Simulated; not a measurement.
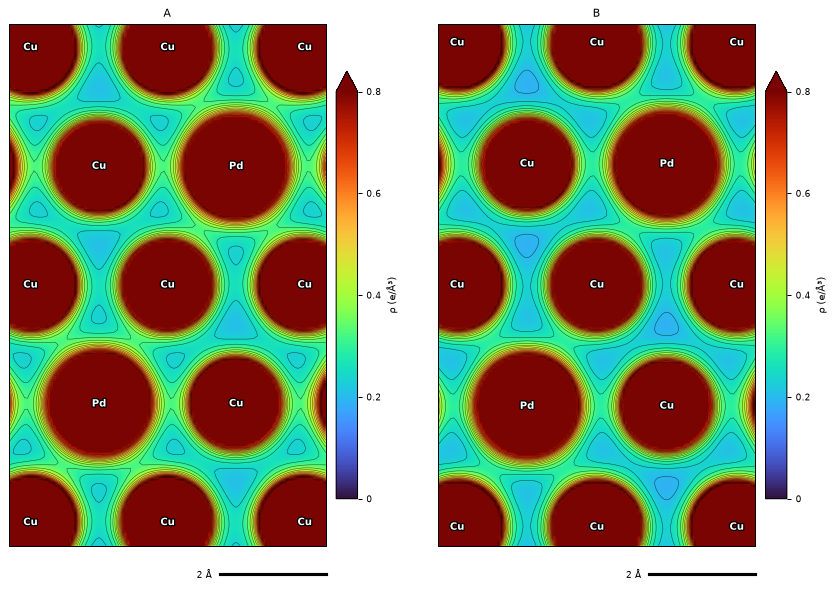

Cu3Pd. The valence pseudo-density of two cells that differ in size, on the (111) plane of each (indices in the axes of the calculation cell), at one length scale and on one colour scale: B has 12.9 Å³ an atom and A 12.2.

Space group Pm-3m; computed without spin polarisation.

Computed with DFT PBEsol, scalar-relativistic, plane waves, PAW.

In a PAW calculation such maps are meaningful between the atoms, not at the nuclei.

The larger cell:

```
Cu Pd
1.0
     3.72544    0.00000    0.00000
     0.00000    3.72544    0.00000
     0.00000    0.00000    3.72544
Cu Pd
3 1
Direct
  0.00000 0.50000 0.50000
  0.50000 0.00000 0.50000
  0.50000 0.50000 0.00000
  0.00000 0.00000 0.00000
```

The smaller cell: a = 3.654 Å, b = 3.654 Å, c = 3.654 Å, α = 90.00°, β = 90.00°, γ = 90.00°.

What does the compression do to the bonding and the properties?

Answer. From the larger cell to the smaller, Cu–Pd goes from 2.63 to 2.58 Å, and the density at its midpoint from 0.3 to 0.33 e/Å³; Cu–Cu goes from 2.63 to 2.58 Å, and the density at its midpoint from 0.23 to 0.26 e/Å³; the pressure goes from −9 to 0.0 GPa.

Timing: of two timed runs behind this (PBEsol single point; inputs of 4 atoms), the shorter took 15 s of wall time and the longer 64 s, on one thread of Arm Neoverse V1. Launch command: `dft run input.yaml --threads 1 --pin off --max-ram 2560MiB --backend cpu --events-out ev --progress --plain --runs-dir out`. The hosts were shared, and the program was a development build.
